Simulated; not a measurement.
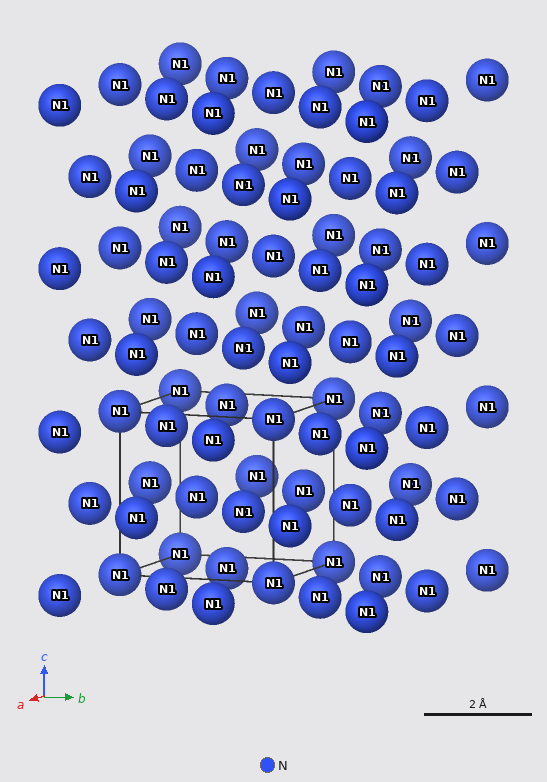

The structure as given in the input (ball-and-stick view of the cell 4 times as large as that of the calculation, set on its symmetry axes, repeated 2 × 2 × 3, seen slightly off an axis; atoms are numbered from 1 in the order of the input).

# Two runs on N

System: N (Fm-3m, 1 atom in the cell).
Method of run A: DFT PBE+D3(BJ), scalar-relativistic, plane waves, PAW, no spin polarisation.

The structure derives from a Materials Project entry. Text and figures count atoms from 1; the logs count them from 0 in places.

Input, run A:
```yaml
crystal:
  lattice:
    - [0.0, 1.55380861, 1.55380861]
    - [1.55380861, 0.0, 1.55380861]
    - [1.55380861, 1.55380861, 0.0]
  atoms:
    - { symbol: "N", position: [0.0, 0.0, 0.0] }
basis:
  ecutwfc: 420
kpoints:
  mp_grid: { grid: [26, 26, 26] }
hamiltonian:
  xc: pbe
  dispersion: d3bj
scf:
  occupations: { method: gaussian, width: 0.15 }
output:
  forces: true
  stress: true
  eigenvalues: true
```

Launched with:
```bash
dft run input.yaml --threads 1 --pin off --max-ram 1228MiB --backend cpu --events-out ev --progress --plain --runs-dir out
```

Hardware: 1 thread of an x86-64 CPU, shared host.

Output, shortened to warnings, some set-up lines, iterations and results (run A):
```
Basis set: ecut = 420 eV, 137 PW (Γ), exchange–correlation on 30×30×30 points (8 copies of the dense FFT grid, shifted against one another)
Symmetry: 48 space group operations
k-points: 511 of 17576
Initial density: superposition of atomic densities (neutral atoms: chi_scale 0, normalization atom), corrected by the library's trained network
[...]
SCF iter   1: F=—  HF=-379.637562 eV  |F-HF|=—  |Δ(HF+E_count)|=         —  Δρ=1.30e-3  dr2=1.11e-5  ethr=1.77e-3  ⟨swp⟩=5.0  Hψ=25210  notcnv=0
SCF iter   2: F=—  HF=-379.637476 eV  |F-HF|=—  |Δ(HF+E_count)|=   8.61e-5  Δρ=1.63e-3  dr2=1.11e-4  ethr=2.22e-7  ⟨swp⟩=2.0  Hψ=8947  notcnv=0
SCF iter   3: F=—  HF=-379.637471 eV  |F-HF|=—  |Δ(HF+E_count)|=   4.47e-6  Δρ=8.05e-4  dr2=2.47e-5  ethr=2.22e-7  ⟨swp⟩=2.0  Hψ=4627  notcnv=0
SCF iter   4: F=—  HF=-379.637488 eV  |F-HF|=—  |Δ(HF+E_count)|=   1.74e-5  Δρ=4.03e-4  dr2=7.21e-6  ethr=2.22e-7  ⟨swp⟩=2.0  Hψ=4633  notcnv=0
SCF iter   5: F=—  HF=-379.637486 eV  |F-HF|=—  |Δ(HF+E_count)|=   2.25e-6  Δρ=2.20e-4  dr2=2.21e-6  ethr=1.44e-7  ⟨swp⟩=1.0  Hψ=3355  notcnv=0
SCF iter   6: F=—  HF=-379.637485 eV  |F-HF|=—  |Δ(HF+E_count)|=   7.72e-7  Δρ=9.57e-5  dr2=4.26e-7  ethr=4.42e-8  ⟨swp⟩=1.1  Hψ=3402  notcnv=0
SCF iter   7: F=-379.637485 eV  HF=-379.637485 eV  |F-HF|=4.33e-8  |Δ(HF+E_count)|=   1.49e-7  Δρ=3.81e-5  dr2=6.78e-8  ethr=2.00e-9  ⟨swp⟩=3.7  Hψ=13145  notcnv=0
SCF 1 converged in 7 iterations: F = -379.637485 eV  dr2 = 6.78e-8
SCF converged after 7 iterations
Free energy (F): -379.637485 eV
Harris-Foulkes:  -379.637485 eV  (|F-HF|=4.33e-8)
Internal energy: -379.628986 eV  (E = F + TS)
E sigma→0 (E₀):  -379.633235 eV
Entropy (-TS):   -0.008500 eV (-8.500 meV/atom)
Fermi energy:    8.360319 eV
--- Per-component energies (eV) ---
  E_band       = 3.679443
  E_kinetic    = 118.823311
  E_local      = -122.828717  (includes V_loc(G=0)·N_el)
  E_nonlocal   = 47.994186
  E_hartree    = 24.541173
  E_xc         = -57.553871
  E_vxc        = -73.015743  (∫ρ·V_xc dr)
  E_paw        = -124.860280  (= ΣΔE_a)
  E_vpaw       = -16.373488  (= ΣTr[D̂ρ^β])
  E_aug_tail   = 0.000062  (compensation charges beyond the density's cutoff)
  E_ewald      = -265.558721
  E_disp       = -0.186129  (pairwise vdW)
  E_smearing   = -0.008500  (= −TS)
  E_closure    = -0.000000  (closes the sum)
  Σ components = -379.637485   (vs F -379.637485, Δ=0.00e0)
--- Forces (eV/Å), atoms counted from 1 ---
  atom   1  N      0.00000000    -0.00000000     0.00000000
  max |Σ_I F_I| component: 7.70e-33 eV/Å
--- Stress (GPa, compression-positive) ---
       -0.159243      -0.000000       0.000000
       -0.000000      -0.159243       0.000000
        0.000000       0.000000      -0.159243
  P = ⅓ Tr σ = -0.1592 GPa (-1.592 kbar)
```

For run B the input was changed thus:
```diff
-  mp_grid: { grid: [26, 26, 26] }
+  mp_grid: { grid: [28, 28, 28] }
```

What does this change do to the results?

The free energy of run B is 0.8 meV per atom lower, which measures how much it depends on this numerical setting. The pressure goes from −0.16 to −0.36 GPa. The number of SCF iterations is the same. The irreducible k-points go from 511 to 624.

Output, shortened to warnings, some set-up lines, iterations and results (run B):
```
Basis set: ecut = 420 eV, 137 PW (Γ), exchange–correlation on 30×30×30 points (8 copies of the dense FFT grid, shifted against one another)
Symmetry: 48 space group operations
k-points: 624 of 21952
Initial density: superposition of atomic densities (neutral atoms: chi_scale 0, normalization atom), corrected by the library's trained network
[...]
SCF iter   1: F=—  HF=-379.638327 eV  |F-HF|=—  |Δ(HF+E_count)|=         —  Δρ=1.29e-3  dr2=1.10e-5  ethr=1.77e-3  ⟨swp⟩=5.0  Hψ=30790  notcnv=0
SCF iter   2: F=—  HF=-379.638237 eV  |F-HF|=—  |Δ(HF+E_count)|=   9.00e-5  Δρ=1.65e-3  dr2=1.14e-4  ethr=2.19e-7  ⟨swp⟩=2.0  Hψ=10930  notcnv=0
SCF iter   3: F=—  HF=-379.638232 eV  |F-HF|=—  |Δ(HF+E_count)|=   5.03e-6  Δρ=8.19e-4  dr2=2.57e-5  ethr=2.19e-7  ⟨swp⟩=2.0  Hψ=5641  notcnv=0
SCF iter   4: F=—  HF=-379.638249 eV  |F-HF|=—  |Δ(HF+E_count)|=   1.72e-5  Δρ=3.97e-4  dr2=7.01e-6  ethr=2.19e-7  ⟨swp⟩=2.0  Hψ=5661  notcnv=0
SCF iter   5: F=—  HF=-379.638247 eV  |F-HF|=—  |Δ(HF+E_count)|=   2.20e-6  Δρ=2.16e-4  dr2=2.15e-6  ethr=1.40e-7  ⟨swp⟩=1.0  Hψ=4093  notcnv=0
SCF iter   6: F=—  HF=-379.638246 eV  |F-HF|=—  |Δ(HF+E_count)|=   7.50e-7  Δρ=9.44e-5  dr2=4.15e-7  ethr=4.29e-8  ⟨swp⟩=1.1  Hψ=4145  notcnv=0
SCF iter   7: F=-379.638246 eV  HF=-379.638246 eV  |F-HF|=4.17e-8  |Δ(HF+E_count)|=   1.46e-7  Δρ=3.74e-5  dr2=6.54e-8  ethr=2.00e-9  ⟨swp⟩=3.7  Hψ=16095  notcnv=0
SCF 1 converged in 7 iterations: F = -379.638246 eV  dr2 = 6.54e-8
SCF converged after 7 iterations
Free energy (F): -379.638246 eV
Harris-Foulkes:  -379.638246 eV  (|F-HF|=4.17e-8)
Internal energy: -379.630657 eV  (E = F + TS)
E sigma→0 (E₀):  -379.634452 eV
Entropy (-TS):   -0.007588 eV (-7.588 meV/atom)
Fermi energy:    8.369107 eV
--- Per-component energies (eV) ---
  E_band       = 3.675101
  E_kinetic    = 118.817409
  E_local      = -122.818039  (includes V_loc(G=0)·N_el)
  E_nonlocal   = 47.988483
  E_hartree    = 24.537452
  E_xc         = -57.550607
  E_vxc        = -73.011669  (∫ρ·V_xc dr)
  E_paw        = -124.860568  (= ΣΔE_a)
  E_vpaw       = -16.373581  (= ΣTr[D̂ρ^β])
  E_aug_tail   = 0.000062  (compensation charges beyond the density's cutoff)
  E_ewald      = -265.558721
  E_disp       = -0.186129  (pairwise vdW)
  E_smearing   = -0.007588  (= −TS)
  E_closure    = 0.000000  (closes the sum)
  Σ components = -379.638246   (vs F -379.638246, Δ=0.00e0)
--- Forces (eV/Å), atoms counted from 1 ---
  atom   1  N     -0.00000000     0.00000000    -0.00000000
  max |Σ_I F_I| component: 1.64e-33 eV/Å
--- Stress (GPa, compression-positive) ---
       -0.363963       0.000000      -0.000000
        0.000000      -0.363963      -0.000000
        0.000000       0.000000      -0.363963
  P = ⅓ Tr σ = -0.3640 GPa (-3.640 kbar)
```

The two runs side by side:

| quantity | run A | run B |
| --- | --- | --- |
| outcome | converged | converged |
| free energy per atom (eV) | −379.6375 | −379.6382 |
| energy per atom, smearing taken to zero (eV) | −379.6332 | −379.6345 |
| gap on the mesh (eV) | 0.00 | 0.00 |
| pressure (GPa) | −0.16 | −0.36 |
| largest force (eV/Å) | 0.000 | 0.000 |
| SCF iterations | 7 | 7 |
| irreducible k-points | 511 | 624 |
| plane waves at Γ | 137 | 137 |
| wall time (shared host) | 3.9 s | 3.5 s |

For both runs: The cell holds an odd number of electrons but the run has no spin polarisation.
